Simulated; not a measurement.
## Si₈HO₁₆ (charge +1): geometry relaxation (part 3 of 3)

The same run, continued: Si₈HO₁₆ (defect cell, 25 atoms in the cell, total charge +1); DFT PBE, scalar-relativistic, plane waves, PAW, PAW set soft_1, no spin polarisation; cutoff 420 eV, 2×2×2 k-mesh, Gaussian smearing of 0.05 eV. The structure derives from an entry of the Crystallography Open Database. It belongs to a series of runs on one base structure; here: end point A relaxed.

**Trajectory as extended XYZ, continued**
```
25
Lattice="-4.1246 -4.1246 0.0000 4.1246 -4.1246 0.0000 0.0000 0.0000 5.2948" Properties=species:S:1:pos:R:3:forces:R:3 step=5 energy=-14213.81976
Si   -0.0045   -4.1854    0.0320    0.2096  -0.2217   0.3377
Si    2.0509   -2.0262    1.3327    0.1017  -0.1016   0.0122
O     1.2080   -2.8329   -0.0099   -0.1325  -0.0191  -0.0984
O     0.8057   -0.7886    1.3249   -0.1499   0.0243   0.0550
O    -1.2703   -5.3737   -0.0056    0.2443   0.2013  -0.0829
O     3.2911   -3.3002    1.3164    0.1265  -0.0661   0.0148
Si    0.0391   -4.1065    2.6402    0.0859  -0.2929  -0.3451
Si    2.1188   -2.0646    3.9507   -0.1311   0.0698   0.0780
O     1.2770   -2.8640    2.6461   -0.0246   0.1160  -0.0160
O     0.7719   -0.8494    3.9757    0.0995  -0.1170   0.1002
O    -1.2379   -5.3404    2.6585   -0.0895  -0.0484   0.0641
O     3.3178   -3.3282    3.9784   -0.1307   0.2505   0.0170
Si    0.0102    0.0523    0.0175   -0.0935  -0.2634  -0.0791
Si   -2.0480   -2.0907    1.3340   -0.0688   0.0950  -0.0304
O    -2.8535   -2.8669   -0.0065   -0.1823  -0.1503  -0.0492
O     0.8374   -4.9466    1.3221   -0.1753   0.1469   0.0165
O    -1.2146   -1.2909   -0.0092    0.1265   0.1326  -0.0510
O    -0.7999   -3.3327    1.3299    0.1175   0.0142   0.0441
Si   -0.0283   -0.0104    2.6408    0.0897   0.1091  -0.0164
Si   -2.1275   -2.0396    3.9538   -0.2159   0.1600   0.0301
O    -2.8796   -2.8932    2.6572    0.1819   0.1242   0.0513
O     0.8030   -4.9086    3.9820    0.0220  -0.1508  -0.0085
O    -1.2750   -1.2526    2.6489   -0.0211  -0.2046  -0.0093
O    -0.7506   -3.2409    3.9952    0.2913   0.8016   0.3947
H    -0.0491   -2.1966    4.5778   -0.2810  -0.6099  -0.4292
25
Lattice="-4.1246 -4.1246 0.0000 4.1246 -4.1246 0.0000 0.0000 0.0000 5.2948" Properties=species:S:1:pos:R:3:forces:R:3 step=6 energy=-14214.10499
Si   -0.0019   -4.1939    0.0461    0.5602  -0.3488   0.8091
Si    2.0488   -2.0243    1.3339    0.2072  -0.2912  -0.0755
O     1.2311   -2.8491   -0.0009   -0.1736  -0.0744  -0.1358
O     0.8147   -0.7860    1.3236   -0.3218   0.0471   0.1291
O    -1.2745   -5.3702   -0.0009    0.5000   0.4430  -0.1923
O     3.2991   -3.2912    1.3208    0.2828  -0.1426   0.0769
Si    0.0458   -4.0963    2.6418    0.1898  -0.7173  -0.8139
Si    2.1248   -2.0631    3.9548   -0.3745   0.0810   0.2542
O     1.2839   -2.8692    2.6505   -0.0780   0.2776   0.0070
O     0.7862   -0.8274    3.9666    0.2039  -0.3436   0.2819
O    -1.2306   -5.3307    2.6632   -0.2017  -0.0529   0.1587
O     3.3246   -3.3278    3.9787   -0.2055   0.4837   0.0036
Si    0.0164    0.0533    0.0151   -0.2679  -0.5531  -0.1022
Si   -2.0418   -2.0822    1.3367   -0.1499   0.1806  -0.0897
O    -2.8465   -2.8579   -0.0035   -0.3338  -0.3075  -0.1110
O     0.8350   -4.9518    1.3321   -0.3513   0.2958   0.0723
O    -1.2433   -1.2706    0.0000    0.2908   0.2658  -0.1321
O    -0.8008   -3.3304    1.3335    0.2181   0.0826   0.0980
Si   -0.0210   -0.0112    2.6450    0.1531   0.3236  -0.0997
Si   -2.1432   -2.0148    3.9605   -0.4412   0.3691   0.1084
O    -2.8775   -2.8827    2.6605    0.3998   0.2135   0.1244
O     0.7925   -4.8926    3.9856   -0.0315  -0.2574  -0.0310
O    -1.2793   -1.2372    2.6566    0.0009  -0.4406   0.0013
O    -0.7379   -3.2190    4.0060    0.4982   1.4748   0.7521
H    -0.1125   -2.3509    4.4774   -0.5737  -1.0090  -1.0933
25
Lattice="-4.1246 -4.1246 0.0000 4.1246 -4.1246 0.0000 0.0000 0.0000 5.2948" Properties=species:S:1:pos:R:3:forces:R:3 step=7 energy=-14214.25234
Si    0.0094   -4.2000    0.0656    0.5641  -0.1437   0.7393
Si    2.0494   -2.0270    1.3355    0.3084  -0.3424  -0.1235
O     1.2540   -2.8651    0.0089   -0.1703  -0.0608  -0.1339
O     0.8174   -0.7869    1.3254   -0.3238   0.0044   0.1535
O    -1.2696   -5.3610    0.0039    0.4699   0.4347  -0.2046
O     3.3117   -3.2878    1.3273    0.2622  -0.0678   0.1316
Si    0.0513   -4.0948    2.6376    0.0230  -0.8248  -0.7545
Si    2.1247   -2.0602    3.9634   -0.4310   0.0718   0.3339
O     1.2864   -2.8723    2.6543   -0.1010   0.3324   0.0667
O     0.7994   -0.8147    3.9666    0.1406  -0.4069   0.3409
O    -1.2309   -5.3245    2.6698   -0.1897   0.0100   0.1579
O     3.3276   -3.3213    3.9798   -0.0885   0.4389  -0.0244
Si    0.0171    0.0469    0.0141   -0.3331  -0.5311  -0.0786
Si   -2.0370   -2.0728    1.3384   -0.1437   0.0389  -0.1032
O    -2.8465   -2.8548   -0.0018   -0.2480  -0.2339  -0.0829
O     0.8296   -4.9543    1.3430   -0.2430   0.1921   0.1330
O    -1.2670   -1.2472    0.0066    0.3498   0.1963  -0.1726
O    -0.7961   -3.3272    1.3378    0.1731   0.2101   0.1012
Si   -0.0121   -0.0096    2.6501    0.1507   0.4819  -0.1255
Si   -2.1603   -1.9887    3.9681   -0.4277   0.2638   0.1688
O    -2.8681   -2.8706    2.6660    0.3561   0.0908   0.1260
O     0.7820   -4.8833    3.9883   -0.1424  -0.1776  -0.0249
O    -1.2819   -1.2292    2.6639    0.1059  -0.3972   0.0088
O    -0.7217   -3.1852    4.0190   -1.9257  -1.9646  -0.8063
H    -0.1769   -2.4858    4.3520    1.8643   2.3844   0.1736
25
Lattice="-4.1246 -4.1246 0.0000 4.1246 -4.1246 0.0000 0.0000 0.0000 5.2948" Properties=species:S:1:pos:R:3:forces:R:3 step=8 energy=-14214.54572
Si    0.0262   -4.1716    0.0729    0.1296   0.0481   0.1713
Si    2.0567   -2.0346    1.3422    0.1247  -0.0957   0.0060
O     1.2642   -2.8676    0.0094   -0.0438  -0.0762   0.1030
O     0.8034   -0.7989    1.3413   -0.1269  -0.0284  -0.0096
O    -1.2562   -5.3438    0.0115    0.0815   0.1359  -0.0589
O     3.3193   -3.2890    1.3417    0.0214   0.0400   0.0170
Si    0.0447   -4.1232    2.6294   -0.1058  -0.3037  -0.2434
Si    2.1228   -2.0582    3.9827   -0.1762   0.0771   0.0444
O     1.2790   -2.8723    2.6661   -0.0229   0.1330   0.0169
O     0.7884   -0.8369    3.9868   -0.0557  -0.2207   0.1259
O    -1.2451   -5.3282    2.6781   -0.0628   0.0530   0.0158
O     3.3295   -3.3090    3.9888    0.0988   0.1070   0.0030
Si   -0.0008    0.0255    0.0248   -0.0784  -0.2387   0.0455
Si   -2.0388   -2.0730    1.3410   -0.0012  -0.1157   0.0841
O    -2.8570   -2.8704    0.0075    0.0044  -0.0265  -0.0245
O     0.8272   -4.9543    1.3475   -0.0711   0.0371   0.0305
O    -1.2732   -1.2436    0.0072    0.0590   0.0902   0.0184
O    -0.7842   -3.3133    1.3456    0.0996   0.0573  -0.0472
Si   -0.0090    0.0008    2.6612    0.0605   0.1713  -0.1122
Si   -2.1699   -1.9929    3.9841   -0.2379   0.1591  -0.0004
O    -2.8588   -2.8734    2.6769    0.0389  -0.0983   0.0007
O     0.7711   -4.8924    3.9912   -0.0510  -0.0826   0.0588
O    -1.2799   -1.2379    2.6747    0.0515  -0.0787  -0.0164
O    -0.7384   -3.1899    4.0046   -0.2771  -0.5306   0.0005
H    -0.1290   -2.4295    4.1662    0.5407   0.7870  -0.2290
25
Lattice="-4.1246 -4.1246 0.0000 4.1246 -4.1246 0.0000 0.0000 0.0000 5.2948" Properties=species:S:1:pos:R:3:forces:R:3 step=9 energy=-14214.63933
Si    0.0375   -4.1432    0.0726   -0.0189   0.0153  -0.0005
Si    2.0624   -2.0367    1.3502    0.0481   0.0184   0.0096
O     1.2914   -2.8848    0.0272    0.0132  -0.0215   0.0118
O     0.7830   -0.8176    1.3496   -0.0039  -0.0262   0.0009
O    -1.2650   -5.3191    0.0126   -0.0093   0.0611   0.0059
O     3.3330   -3.2755    1.3506    0.0455   0.0096  -0.0148
Si    0.0376   -4.1435    2.6279   -0.0164   0.0320  -0.0097
Si    2.1233   -2.0633    3.9980   -0.0119   0.0486  -0.0232
O     1.2905   -2.8834    2.6727    0.0164  -0.0381  -0.0026
O     0.7505   -0.8864    3.9974   -0.0084  -0.0185   0.0073
O    -1.2657   -5.3175    2.6883   -0.0150   0.0400  -0.0117
O     3.3480   -3.2990    3.9963    0.0183   0.0353   0.0258
Si   -0.0133    0.0059    0.0362    0.0179  -0.0274  -0.0057
Si   -2.0411   -2.0836    1.3499   -0.0454  -0.0219   0.0022
O    -2.8460   -2.8978    0.0116    0.0327  -0.0345  -0.0104
O     0.8088   -4.9719    1.3498   -0.0210  -0.0218   0.0110
O    -1.2961   -1.2310    0.0204   -0.0159   0.0234  -0.0007
O    -0.7679   -3.2988    1.3502    0.0197   0.0092  -0.0062
Si   -0.0116    0.0065    2.6635   -0.0062  -0.0532   0.0006
Si   -2.1792   -1.9951    3.9974    0.0392  -0.0282  -0.0068
O    -2.8462   -2.8971    2.6880    0.0430  -0.0404   0.0169
O     0.7562   -4.9083    3.9973   -0.0348  -0.0111   0.0047
O    -1.2950   -1.2318    2.6794   -0.0286   0.0260   0.0029
O    -0.7034   -3.1584    3.9981   -0.1932  -0.2048  -0.0025
H    -0.0995   -2.3460    3.9986    0.1349   0.2287  -0.0042
25
Lattice="-4.1246 -4.1246 0.0000 4.1246 -4.1246 0.0000 0.0000 0.0000 5.2948" Properties=species:S:1:pos:R:3:forces:R:3 step=10 energy=-14214.64623
Si    0.0379   -4.1387    0.0709   -0.0220  -0.0046  -0.0011
Si    2.0667   -2.0364    1.3501    0.0087   0.0122   0.0002
O     1.3042   -2.8953    0.0282    0.0082   0.0133   0.0003
O     0.7732   -0.8305    1.3501    0.0000  -0.0033  -0.0009
O    -1.2757   -5.3065    0.0111    0.0018   0.0001   0.0107
O     3.3462   -3.2661    1.3501    0.0045   0.0003  -0.0008
Si    0.0381   -4.1388    2.6292   -0.0250  -0.0029   0.0005
Si    2.1272   -2.0648    3.9975    0.0075   0.0128  -0.0004
O     1.3041   -2.8952    2.6719    0.0091   0.0118   0.0009
O     0.7336   -0.9090    3.9975    0.0038   0.0195  -0.0003
O    -1.2759   -5.3064    2.6891    0.0047  -0.0002  -0.0111
O     3.3598   -3.2922    3.9974    0.0060   0.0046   0.0006
Si   -0.0148    0.0018    0.0381    0.0178  -0.0003  -0.0168
Si   -2.0466   -2.0865    1.3500   -0.0145   0.0012   0.0007
O    -2.8357   -2.9131    0.0096   -0.0003   0.0002   0.0087
O     0.7951   -4.9832    1.3500   -0.0069   0.0009   0.0005
O    -1.3089   -1.2215    0.0222   -0.0059  -0.0123   0.0032
O    -0.7584   -3.2877    1.3501   -0.0001  -0.0019   0.0002
Si   -0.0148    0.0019    2.6621    0.0172  -0.0021   0.0170
Si   -2.1788   -1.9988    3.9974    0.0109  -0.0213   0.0011
O    -2.8356   -2.9131    2.6905   -0.0017  -0.0003  -0.0088
O     0.7462   -4.9181    3.9975   -0.0220   0.0074  -0.0004
O    -1.3089   -1.2216    2.6779   -0.0050  -0.0114  -0.0032
O    -0.6956   -3.1454    3.9975    0.0224  -0.0094  -0.0005
H    -0.0903   -2.3122    3.9975   -0.0194  -0.0144  -0.0001
25
Lattice="-4.1246 -4.1246 0.0000 4.1246 -4.1246 0.0000 0.0000 0.0000 5.2948" Properties=species:S:1:pos:R:3:forces:R:3 step=11 energy=-14214.64623
Si    0.0379   -4.1387    0.0709   -0.0220  -0.0046  -0.0012
Si    2.0667   -2.0364    1.3501    0.0087   0.0122   0.0002
O     1.3042   -2.8953    0.0282    0.0082   0.0133   0.0003
O     0.7732   -0.8305    1.3501    0.0000  -0.0033  -0.0009
O    -1.2757   -5.3065    0.0111    0.0018   0.0002   0.0107
O     3.3462   -3.2661    1.3501    0.0045   0.0003  -0.0008
Si    0.0381   -4.1388    2.6292   -0.0250  -0.0029   0.0006
Si    2.1272   -2.0648    3.9975    0.0074   0.0128  -0.0004
O     1.3041   -2.8952    2.6719    0.0091   0.0117   0.0009
O     0.7336   -0.9090    3.9975    0.0039   0.0197  -0.0003
O    -1.2759   -5.3064    2.6891    0.0047  -0.0002  -0.0111
O     3.3598   -3.2922    3.9974    0.0061   0.0046   0.0006
Si   -0.0148    0.0018    0.0381    0.0178  -0.0003  -0.0168
Si   -2.0466   -2.0865    1.3500   -0.0145   0.0012   0.0007
O    -2.8357   -2.9131    0.0096   -0.0004   0.0002   0.0088
O     0.7951   -4.9832    1.3500   -0.0070   0.0010   0.0005
O    -1.3089   -1.2215    0.0222   -0.0058  -0.0122   0.0032
O    -0.7584   -3.2877    1.3501    0.0000  -0.0020   0.0002
Si   -0.0148    0.0019    2.6621    0.0171  -0.0021   0.0170
Si   -2.1788   -1.9988    3.9974    0.0109  -0.0213   0.0011
O    -2.8356   -2.9131    2.6905   -0.0018  -0.0004  -0.0088
O     0.7462   -4.9181    3.9975   -0.0220   0.0074  -0.0005
O    -1.3089   -1.2216    2.6779   -0.0049  -0.0113  -0.0032
O    -0.6956   -3.1454    3.9975    0.0222  -0.0096  -0.0006
H    -0.0903   -2.3122    3.9975   -0.0193  -0.0144  -0.0001
```

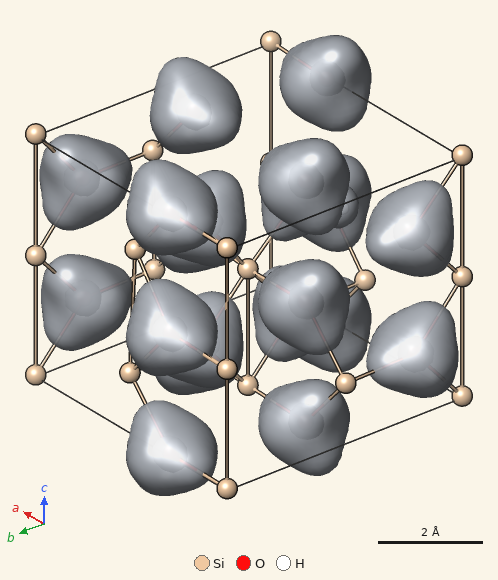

Figure 1. Isosurface of the electron localisation function at 0.65 (grey), seen at an oblique angle. Core shells and regions of very low density are left out. Sticks mark near contacts. The outline is the calculation cell. Values along some short contacts: Si–O (1.70 Å): the ELF peaks at about 0.85 between the atoms, which marks a polar covalent bond. The plotted fields are those of the smooth pseudo-waves, so they aren't physical inside the PAW spheres.

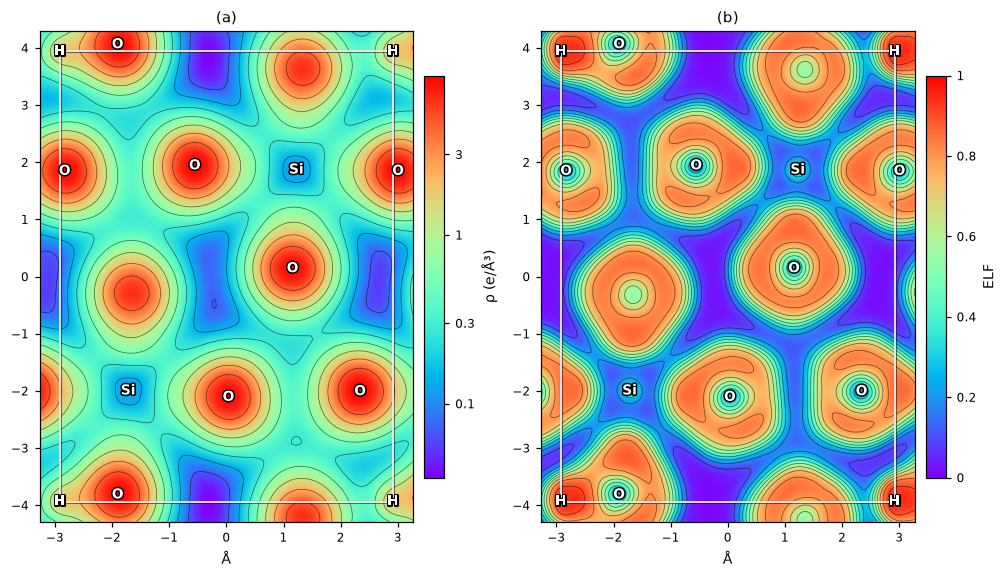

Figure 2. (a) valence pseudo-density; (b) electron localisation function on the (011̄) plane of the calculation cell. Atoms in the plane: Si, O and H. O–H (1.03 Å): ρ at the midpoint is about 3.4 e/Å³; the ELF climbs to about 0.95 towards the hydrogen; a covalent bond by its length. Away from the nuclei the density in this plane falls to 0.04 e/Å³ at its lowest.

**Results in brief**

| quantity | value |
| --- | --- |
| outcome | converged |
| electrons treated | 128 |
| free energy | −14214.6462 eV |
| Fermi energy | 14.167 eV |
| gap on the k-point mesh | 6.25 eV |
| final volume | 180.15 Å³ |
| largest force (length of the vector) at the end | 0.025 eV/Å |
| wall time | 81 s |
| peak memory | 0.43 GiB |

**Remarks**

The cell is charged and computed with a neutralising background, so its energy and pressure depend on the cell and aren't those of a real crystal.

Hardware used: one thread of Arm Neoverse V2. The host was shared, and the program was a development build.
